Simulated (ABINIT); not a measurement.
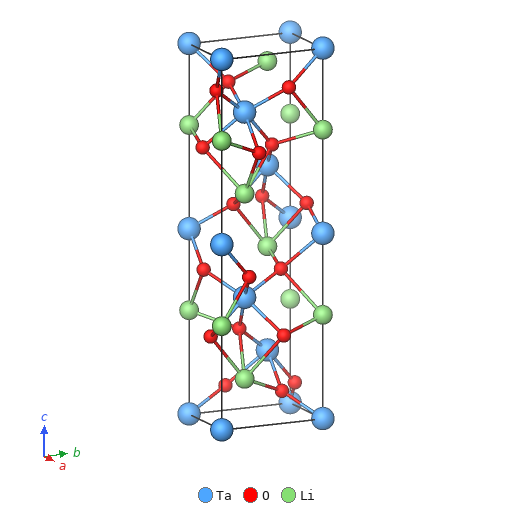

System: LiTaO₃, space group R3c (No. 161). The picture shows the conventional cell.

Structure:
```cif
data_structure
_symmetry_space_group_name_H-M 'P 1'
_symmetry_Int_Tables_number 1
_cell_length_a 5.4738
_cell_length_b 5.4738
_cell_length_c 5.4738
_cell_angle_alpha 56.171
_cell_angle_beta 56.171
_cell_angle_gamma 56.171
_cell_volume 105.69
loop_
_atom_site_label
_atom_site_type_symbol
_atom_site_fract_x
_atom_site_fract_y
_atom_site_fract_z
_atom_site_occupancy
Ta1 Ta 0.49910 0.49910 0.49910 1
Ta2 Ta 0.99910 0.99910 0.99910 1
O1 O 0.13630 0.77357 0.38073 1
O2 O 0.77357 0.38073 0.13630 1
O3 O 0.38073 0.13630 0.77357 1
O4 O 0.88073 0.27357 0.63630 1
O5 O 0.63630 0.88073 0.27357 1
O6 O 0.27357 0.63630 0.88073 1
Li1 Li 0.21920 0.21920 0.21920 1
Li2 Li 0.71920 0.71920 0.71920 1
```

Computed with ABINIT 10.8.3: plane-wave DFT, no spin polarisation; energies at scaled volumes of the given cell, shape and fractions fixed, counted from the fit's minimum, third-order Birch-Murnaghan fit. Level: PBE.

k mesh 6×6×6; occupations Fermi–Dirac; smearing width 0.05 eV; potentials JTH PAW PBE v2.0; wave cutoff 625.9 eV; program settings ecut fine grid 1224.51 eV.

What does the calculation give for the energy and pressure against volume? The volume takes the values 9.94, 10.15, 10.36, 10.57, 10.78, 10.99, 11.20 Å³/atom.

A third-order Birch–Murnaghan fit gives V0 = 10.84 Å³/atom, B0 = 218 GPa and B′ = 4.4. The energy is 59.88 meV/atom at volume 9.94 Å³/atom and 7.90 meV/atom at 11.20 Å³/atom; the lowest computed point is at volume 10.78 Å³/atom (0.21 meV/atom). The pressure falls from 22.41 GPa at volume 9.94 Å³/atom to −7.20 GPa at 11.20 Å³/atom, and changes sign near 10.82 Å³/atom.

| volume (Å³/atom) | energy (meV/atom) | pressure (GPa) |
| --- | --- | --- |
| 9.94 | 59.88 | 22.41 |
| 10.15 | 33.85 | 16.11 |
| 10.36 | 15.71 | 10.42 |
| 10.57 | 4.75 | 5.29 |
| 10.78 | 0.21 | 0.69 |
| 10.99 | 1.46 | −3.46 |
| 11.20 | 7.90 | −7.20 |

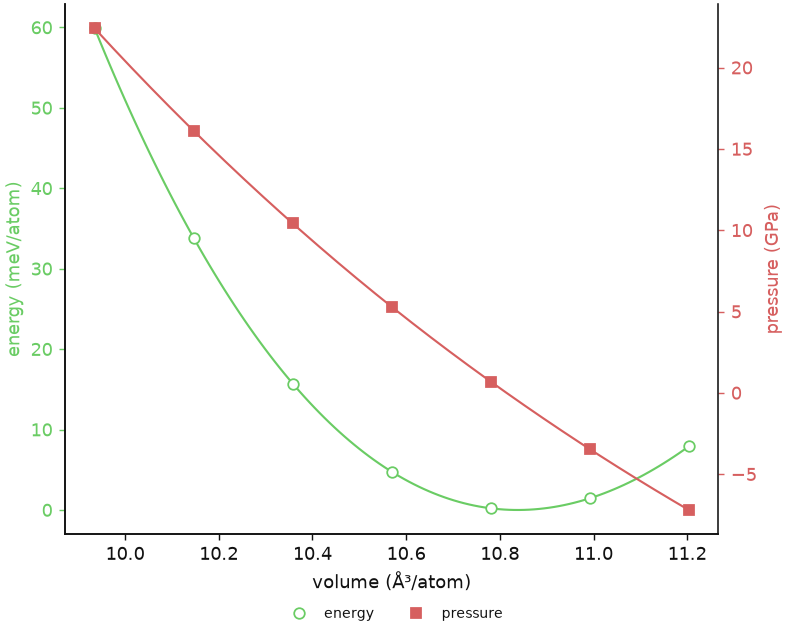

Keep in mind: pressures at fixed basis lie under the slope of the energies; shape and atomic fractions are frozen while scaling, which makes layered, chain and framework solids too stiff.

Timing: the PBE equation of state behind this (10 atoms in its input) needed 34 min (wall time) on one thread of Arm Neoverse V1. Launch command: `abinit run.abi > log 2>&1`. The host was shared, so the time is rough.
